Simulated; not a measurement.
**Geometry relaxation of SiO₂ (part 2 of 2)**

Continued. System: SiO₂ (6 atoms in the cell). Method: DFT with LDA, PAW plane waves, no spin polarisation; cutoff 420 eV, 4×4×7 k-mesh, Fermi–Dirac smearing. The structure derives from an entry of the Crystallography Open Database.

Geometry of the input (Å; fractional positions):
```
4.1893  0.0000  0.0000
0.0000  4.1893  0.0000
0.0000  0.0000  2.6702
Si 0.0000  0.0000  0.0000
Si 0.5000  0.5000  0.5000
O  0.3059  0.3059  0.0000
O  0.1941  0.8059  0.5000
O  0.6941  0.6941  0.0000
O  0.8059  0.1941  0.5000
```

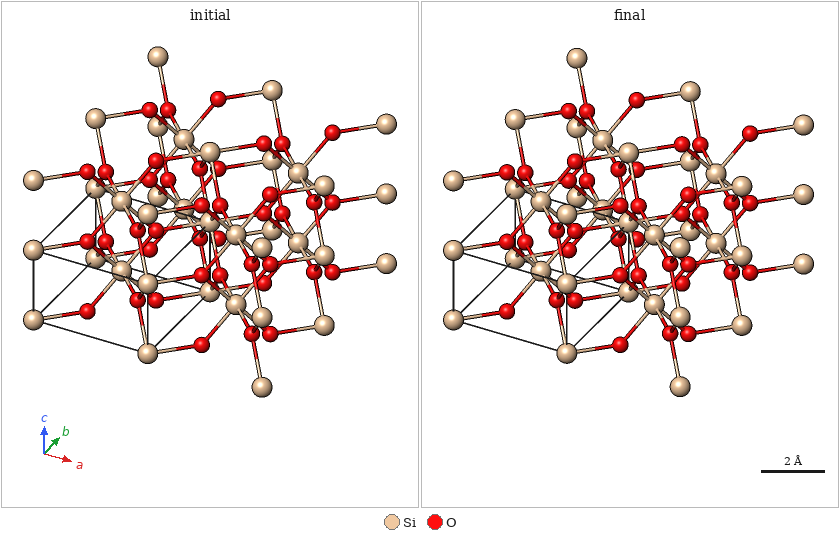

Figure 1. Before (left) and after (right) the relaxation, at one scale (ball-and-stick view of the cell of the calculation, repeated 2 × 2 × 2, seen at an oblique angle). After 4 geometry steps the energy has fallen by 3.0 meV per atom. The largest force component goes from 0.07 to 0.00021 eV/Å. Pressure: −6.01 GPa at the start and −0.01 GPa at the end. The atoms keep their places relative to the cell (all moves are under 0.005 Å). The drawn cell changes as follows: a = b 4.189 → 4.155 Å (−0.8 %), c 2.670 → 2.661 Å (−0.3 %); the volume changes by −2.0 %. Distances before and after: Si1–O3 1.812 → 1.796 Å, Si1–O4 1.762 → 1.754 Å. The space group stays P4_2/mnm (No. 136). The energy change given includes the shifts at the re-selections in mid-walk, which come without any move. A last SCF at the same geometry on a re-selected plane-wave basis shifts the energy by +0.1 meV per atom. (Atoms are counted from 1 in the order of the input.)

```
basis re-selected at this cell: Δ(F+E_penalty+E_count) = +3.440e-4 eV, ΔP = -0.004 GPa vs the last step (what re-selecting the basis moved, of the pressure what is left beyond the Pulay correction that the steps carried, after the strain that the cell walked since its last selection, with what the two solves' SCF thresholds leave and, on support functions, any second-order correction that the steps lacked; it is no measure of the basis error at this ecutwfc). This SCF's stress stands 1.30e-2 GPa from its target on what of the cell is left free (relax.cell.stress_tol is 5.00e-2 GPa) and its largest allowed force component is 2.12e-4 eV/Å (relax.f_tol is 1.00e-2 eV/Å): within both
SCF converged after 5 iterations
Free energy (F): -3445.423582 eV
Harris-Foulkes:  -3445.423582 eV  (|F-HF|=0.00e0)
Internal energy: -3445.423582 eV  (E = F + TS)
E sigma→0 (E₀):  -3445.423582 eV
Fermi energy:    13.430260 eV
--- Per-component energies (eV) ---
  E_band       = 62.868909
  E_kinetic    = 812.643460
  E_local      = -1209.590387  (includes V_loc(G=0)·N_el)
  E_nonlocal   = 246.860878
  E_hartree    = 424.432390
  E_xc         = -407.026326
  E_vxc        = -477.424749  (∫ρ·V_xc dr)
  E_paw        = -1565.420694  (= ΣΔE_a)
  E_vpaw       = -158.495349  (= ΣTr[D̂ρ^β])
  E_aug_tail   = 0.010284  (compensation charges beyond the density's cutoff)
  E_ewald      = -1747.889533
  E_core_change = 0.556347  (= ΣΔE_core)
  E_smearing   = -0.000000  (= −TS)
  E_closure    = 0.000000  (closes the sum)
  Σ components = -3445.423582   (vs F -3445.423582, Δ=0.00e0)
--- Forces (eV/Å), atoms counted from 1 ---
  atom   1  Si    -0.00000000     0.00000000     0.00000000
  atom   2  Si     0.00000000    -0.00000000     0.00000000
  atom   3  O      0.00021242     0.00021242     0.00000000
  atom   4  O     -0.00021242     0.00021242     0.00000000
  atom   5  O     -0.00021242    -0.00021242     0.00000000
  atom   6  O      0.00021242    -0.00021242     0.00000000
  max |Σ_I F_I| component: 8.67e-19 eV/Å
--- Stress (GPa, compression-positive) ---
       -0.010688       0.000000       0.000000
        0.000000      -0.010688       0.000000
        0.000000       0.000000      -0.013018
  P = ⅓ Tr σ = -0.0115 GPa (-0.115 kbar)
--- Band table (eV; the first three rows and the last of 24) ---
  k-point 0: bands = ["-12.0307", "-8.2204", "-8.2204", "-7.9506", "-0.5030", "3.9444", "3.9444", "4.0079", "4.9733", "5.3034", "7.2956", "7.2956", "7.9618", "9.6097", "9.6097", "10.5167", "16.3250", "16.9802", "18.9126", "18.9126", "21.2884", "21.9988"]
  k-point 1: bands = ["-11.7521", "-8.0776", "-8.0776", "-7.9244", "-0.4108", "4.1729", "4.1729", "4.2688", "4.3118", "4.8917", "6.4112", "6.4112", "7.0958", "9.4012", "9.4012", "10.2518", "17.1954", "18.3968", "20.0500", "20.0500", "20.5195", "22.9610"]
  k-point 2: bands = ["-10.9615", "-8.0417", "-7.7282", "-7.7282", "-0.2178", "3.4426", "3.4457", "4.6771", "4.6771", "4.8906", "4.8906", "5.1876", "5.7940", "8.7596", "8.7596", "9.4081", "18.2791", "20.6632", "20.7466", "22.2211", "22.2211", "24.2220"]
  k-point 23: bands = ["-8.9229", "-8.9229", "-7.6820", "-7.6820", "-0.2812", "-0.2812", "2.2733", "2.2733", "5.8597", "5.8597", "5.9026", "5.9026", "8.7432", "8.7432", "8.8737", "8.8737", "17.8262", "17.8262", "21.4464", "21.4464", "22.1300", "22.1300"]
--- Relaxed structure (5 steps of the walk, 5 accepted, 2 SCFs on fresh bases) ---
  F+E_penalty+E_count = -3445.42358168 eV   max|allowed force component| = 2.124e-4 eV/Å   (the final SCF, on the basis selected at the relaxed cell)
  cell:  # Å, volume = 45.9458 Å³
    - [4.154935519753491, -1.0839824733011331e-34, 0.0]
    - [-2.202932123160367e-34, 4.154935519753491, 0.0]
    - [0.0, 0.0, 2.6614450268178405]
  atoms:
    - { symbol: Si, position: [1.149318084291832e-35, -4.313390413455699e-21, 0.0] }
    - { symbol: Si, position: [0.5, 0.5, 0.5] }
    - { symbol: O, position: [0.30558012041269916, 0.30558012041269916, 0.0] }
    - { symbol: O, position: [0.19441987958730086, 0.8055801204126992, 0.5] }
    - { symbol: O, position: [0.6944198795873008, 0.6944198795873008, 0.0] }
    - { symbol: O, position: [0.8055801204126992, 0.19441987958730086, 0.5] }
```

### Trajectory as extended XYZ (Å, eV, eV/Å), 7 frames, from step=1 to step=7
```
6
Lattice="4.1893 0.0000 0.0000 0.0000 4.1893 0.0000 0.0000 0.0000 2.6702" Properties=species:S:1:pos:R:3:forces:R:3 step=1 energy=-3445.40597 pressure_GPa=-6.01
Si    0.0000    0.0000    0.0000    0.0000   0.0000   0.0000
Si    2.0946    2.0946    1.3351    0.0000   0.0000   0.0000
O     1.2815    1.2815    0.0000    0.0698   0.0698   0.0000
O     0.8131    3.3761    1.3351   -0.0698   0.0698   0.0000
O     2.9078    2.9078    0.0000   -0.0698  -0.0698   0.0000
O     3.3761    0.8131    1.3351    0.0698  -0.0698   0.0000
6
Lattice="4.1739 0.0000 0.0000 0.0000 4.1739 0.0000 0.0000 0.0000 2.6675" Properties=species:S:1:pos:R:3:forces:R:3 step=2 energy=-3445.42125 pressure_GPa=-3.30
Si    0.0000    0.0000    0.0000    0.0000   0.0000   0.0000
Si    2.0869    2.0869    1.3338    0.0000   0.0000   0.0000
O     1.2773    1.2773    0.0000    0.0022   0.0022   0.0000
O     0.8096    3.3642    1.3338   -0.0022   0.0022   0.0000
O     2.8966    2.8966    0.0000   -0.0022  -0.0022   0.0000
O     3.3642    0.8096    1.3338    0.0022  -0.0022   0.0000
6
Lattice="4.1568 0.0000 0.0000 0.0000 4.1568 0.0000 0.0000 0.0000 2.6617" Properties=species:S:1:pos:R:3:forces:R:3 step=3 energy=-3445.43062 pressure_GPa=0.06
Si    0.0000    0.0000    0.0000    0.0000   0.0000   0.0000
Si    2.0784    2.0784    1.3308    0.0000   0.0000   0.0000
O     1.2711    1.2711    0.0000   -0.0232  -0.0232   0.0000
O     0.8073    3.3495    1.3308    0.0232  -0.0232   0.0000
O     2.8857    2.8857    0.0000    0.0232   0.0232   0.0000
O     3.3495    0.8073    1.3308   -0.0232   0.0232   0.0000
6
Lattice="4.1563 0.0000 0.0000 0.0000 4.1563 0.0000 0.0000 0.0000 2.6620" Properties=species:S:1:pos:R:3:forces:R:3 step=4 energy=-3445.43075 pressure_GPa=-0.00
Si    0.0000    0.0000    0.0000    0.0000   0.0000   0.0000
Si    2.0781    2.0781    1.3310    0.0000   0.0000   0.0000
O     1.2702    1.2702    0.0000    0.0018   0.0018   0.0000
O     0.8080    3.3483    1.3310   -0.0018   0.0018   0.0000
O     2.8861    2.8861    0.0000   -0.0018  -0.0018   0.0000
O     3.3483    0.8080    1.3310    0.0018  -0.0018   0.0000
6
Lattice="4.1563 0.0000 0.0000 0.0000 4.1563 0.0000 0.0000 0.0000 2.6620" Properties=species:S:1:pos:R:3:forces:R:3 step=5 energy=-3445.42353 pressure_GPa=-0.28
Si    0.0000    0.0000    0.0000    0.0000   0.0000   0.0000
Si    2.0781    2.0781    1.3310    0.0000   0.0000   0.0000
O     1.2702    1.2702    0.0000    0.0020   0.0020   0.0000
O     0.8080    3.3483    1.3310   -0.0020   0.0020   0.0000
O     2.8861    2.8861    0.0000   -0.0020  -0.0020   0.0000
O     3.3483    0.8080    1.3310    0.0020  -0.0020   0.0000
6
Lattice="4.1549 0.0000 0.0000 0.0000 4.1549 0.0000 0.0000 0.0000 2.6614" Properties=species:S:1:pos:R:3:forces:R:3 step=6 energy=-3445.42393 pressure_GPa=-0.01
Si    0.0000    0.0000    0.0000    0.0000   0.0000   0.0000
Si    2.0775    2.0775    1.3307    0.0000   0.0000   0.0000
O     1.2697    1.2697    0.0000    0.0002   0.0002   0.0000
O     0.8078    3.3471    1.3307   -0.0002   0.0002   0.0000
O     2.8853    2.8853    0.0000   -0.0002  -0.0002   0.0000
O     3.3471    0.8078    1.3307    0.0002  -0.0002   0.0000
6
Lattice="4.1549 0.0000 0.0000 0.0000 4.1549 0.0000 0.0000 0.0000 2.6614" Properties=species:S:1:pos:R:3:forces:R:3 step=7 energy=-3445.42358 pressure_GPa=-0.01
Si    0.0000    0.0000    0.0000    0.0000   0.0000   0.0000
Si    2.0775    2.0775    1.3307    0.0000   0.0000   0.0000
O     1.2697    1.2697    0.0000    0.0002   0.0002   0.0000
O     0.8078    3.3471    1.3307   -0.0002   0.0002   0.0000
O     2.8853    2.8853    0.0000   -0.0002  -0.0002   0.0000
O     3.3471    0.8078    1.3307    0.0002  -0.0002   0.0000
```

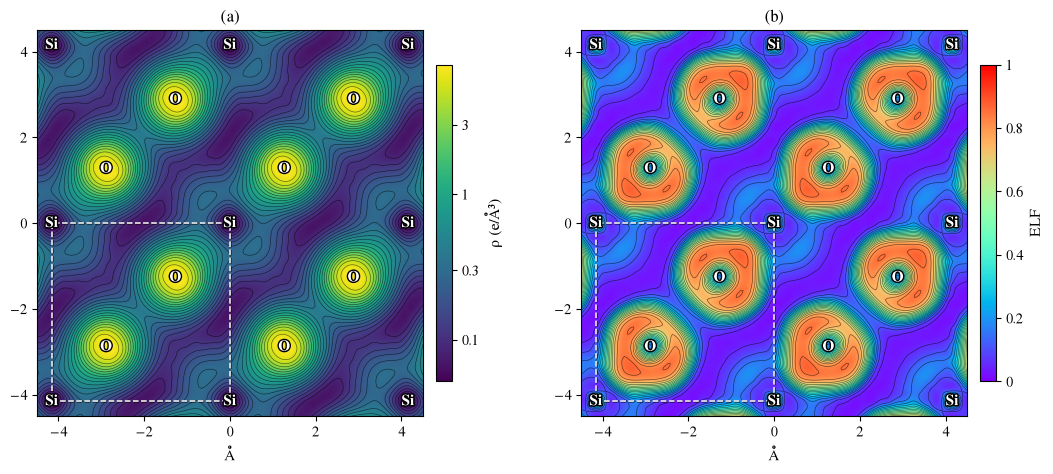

Figure 2. (a) valence charge density (pseudo); (b) electron localisation function on the (001) plane of the conventional cell. The plane passes through Si and O nuclei. Si–O (1.80 Å): the density is about 0.87 e/Å³ at the midpoint; the ELF peaks at about 0.85 between the atoms (a polar covalent bond). Away from the nuclei the density in this plane falls to 0.07 e/Å³ at its lowest. The plotted fields are those of the smooth pseudo-waves, so they aren't physical inside the PAW spheres.

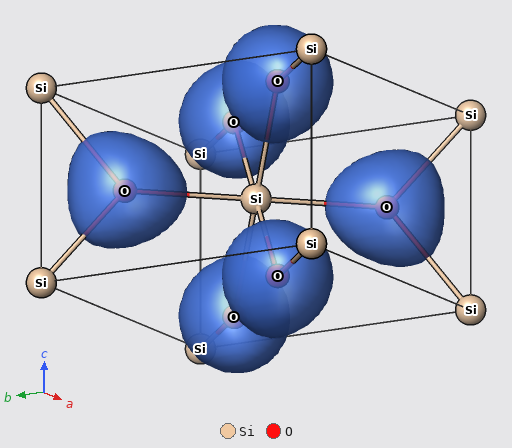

Figure 3. Isosurface of the valence charge density (pseudo) at 1 e/Å³ (blue), seen at an oblique angle. Sticks mark near contacts. The outline is the cell set on symmetry axes. At this value the density breaks into separate islands; it holds about 60 % of the electrons treated as valence. It is pinched off along the Si–O (1.75 Å) and Si–O (1.80 Å) contacts. On the grid the lowest density along these lines, outside the cores, is 0.71 e/Å³ (Si–O, 1.75 Å) and 0.63 e/Å³ (Si–O, 1.80 Å).

### Results in brief

```json
{"quantity": "outcome", "value": "converged"}
{"quantity": "space group (tolerance 0.01 Å)", "value": "P4₂/mnm (136)"}
{"quantity": "electrons treated", "value": "32"}
{"quantity": "free energy", "value": "−3445.4236 eV"}
{"quantity": "Fermi energy", "value": "13.430 eV"}
{"quantity": "gap on the k-point mesh", "value": "5.81 eV"}
{"quantity": "pressure", "value": "−0.01 GPa"}
{"quantity": "final volume", "value": "45.95 Å³"}
{"quantity": "largest force (length of the vector) at the end", "value": "under 0.001 eV/Å"}
{"quantity": "final cell", "value": "a = 4.155 Å, b = 4.155 Å, c = 2.661 Å, α = 90.00°, β = 90.00°, γ = 90.00°"}
{"quantity": "wall time", "value": "9.5 s"}
{"quantity": "peak memory", "value": "0.36 GiB"}
```

Hardware used: one thread of AMD EPYC 7R43 (Zen 3). The host was shared, and the program was a development build.
